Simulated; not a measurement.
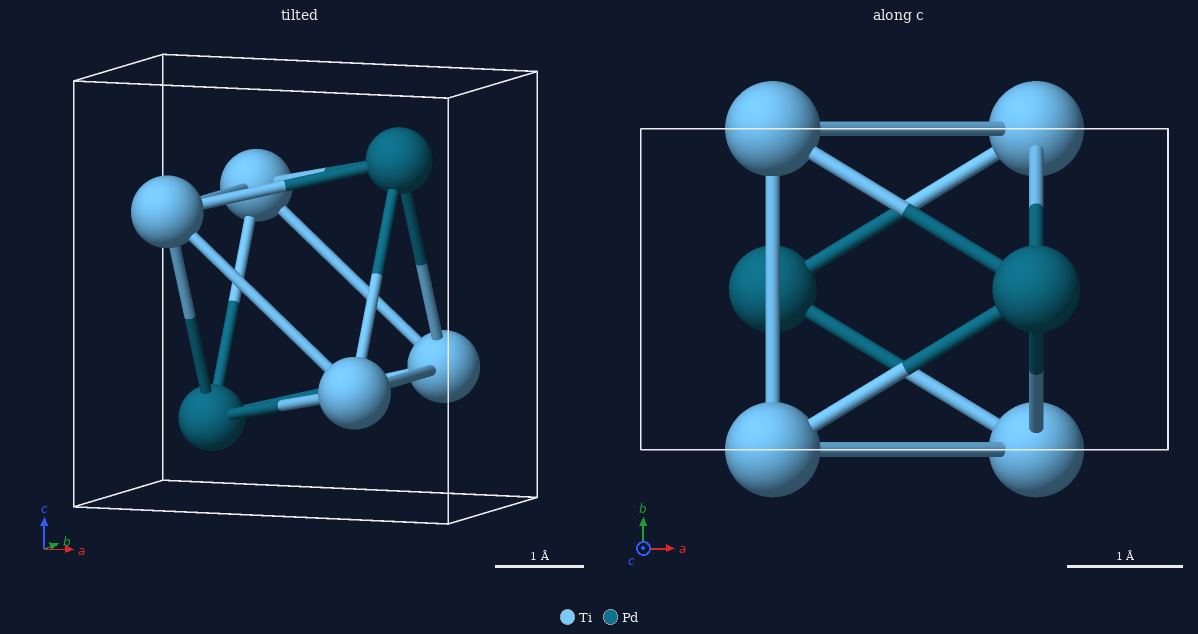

A ball-and-stick rendering, viewed slightly off an axis and along the c axis. The conventional unit cell is outlined; an atom on or near a face, edge or corner is repeated at each equivalent position. Cell: a = 4.60 Å, b = 2.80 Å, c = 4.90 Å, α = 90.00°, β = 90.00°, γ = 90.00°.

The structure comes from a structure listed in the Materials Project. Earlier steps of the study may have refined or changed the cell and positions. It was the input of a calculation with the program.

Q: In words:

A: Formula: TiPd. It is primitive orthorhombic, space group Pmma (No. 51). Content of the cell: 2 Ti, 2 Pd (Z = 2). Each Ti is bonded to eight Pd and four Ti (about 2.7 to 2.9 Å to Pd, 2.8 to 3.0 Å to Ti). The Pd atoms are each bonded to eight Ti and four Pd (about 2.7 to 2.9 Å to Ti, 2.8 to 2.9 Å to Pd). The bonds build a three-dimensional framework.

The calculation used an electronic-structure code, DFT PBEsol, scalar-relativistic, plane waves, PAW, with wavefunction cutoff 420 eV, a 10×16×10 grid in reciprocal space, Gaussian smearing of 0.1 eV, no spin polarisation.

Q: Metal or not?

A: A metal: bands cross the Fermi level.

Q: What charge does Bader's analysis assign to each element?

A: Ti +1.20 e; Pd -1.20 e.

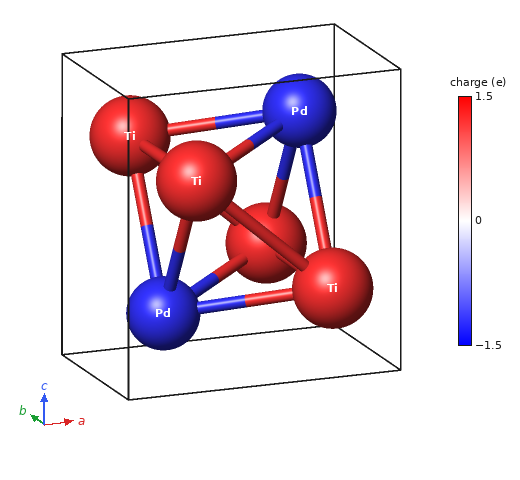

The atoms coloured by those charges. The run's cell of 4 atoms is drawn.

Q: Do the forces and the stress vanish for this geometry?

A: No. The largest force is 0.07 eV/Å, on Ti. The pressure is -6.7 GPa, so the cell would contract.

Cost: the PBEsol single point behind this (4 atoms in its input) took 1.7 min of wall time on one thread (processor not recorded). The program was a development build.
